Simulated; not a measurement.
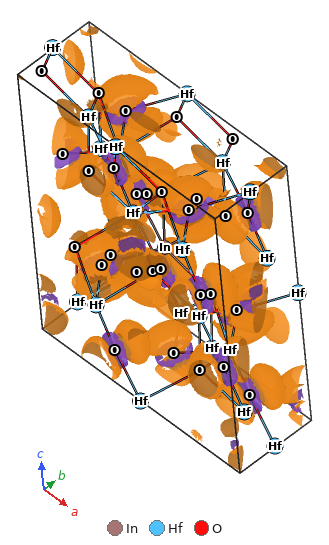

Figure 1: In on a hafnium site in HfO2 (48-site supercell, charge −1 at the neutral defect's positions). Change of density from the neutral defect, for each electron added, positive where density is gained: orange surfaces at +0.003 and purple ones at −0.003 1/Å³, in the supercell (defect at the centre) seen slightly off an axis (the regions close to the nuclei are left out). Cores are masked to 0.9 Å (In), 1.0 Å (Hf) and 0.6 Å (O).

Host space group P2_1/c; k mesh 2×2×2, Gaussian smearing of 0.05 eV; spin-polarised; the charge is compensated by a uniform background, with no correction for the cell's size. Periodic copies of the defect are only 8.5 Å apart, so its states may overlap. The defect started at one place with small seeded moments; other sites and spin states weren't tried.

These are results of an electronic-structure code, DFT PBE, scalar-relativistic, plane waves, PAW, not measurements.

In a PAW calculation such maps are meaningful between the atoms, not at the nuclei.

> Where does the charge come from or go?

The map is the change of the whole density, so it holds the host's screening as well as the carrier: about 10 % of it stands above the even share that like atoms far from the site hold, and about 20 % lies on the eight atoms within 2.4 Å of the site, out of 48.
Shares are sums over atomic cells sized by the Bader volumes.
Neither charge state keeps a moment in this calculation; in the one with an odd electron count both spins share partly filled bands, which isn't shown to be the ground state.
The neutral cell has no gap at its Fermi level: its highest electrons sit in a partly filled band, so moments needn't be whole; PBE's narrow gaps, its spreading of carriers and the small cell can add to this.

Run times: 4.8 min (charged defect), 31 s (perfect supercell) and 5.7 min (neutral defect), on 4 threads of Intel(R) Xeon(R) Platinum 8259CL CPU @ 2.50GHz (Skylake/Cascade Lake) (shared host).
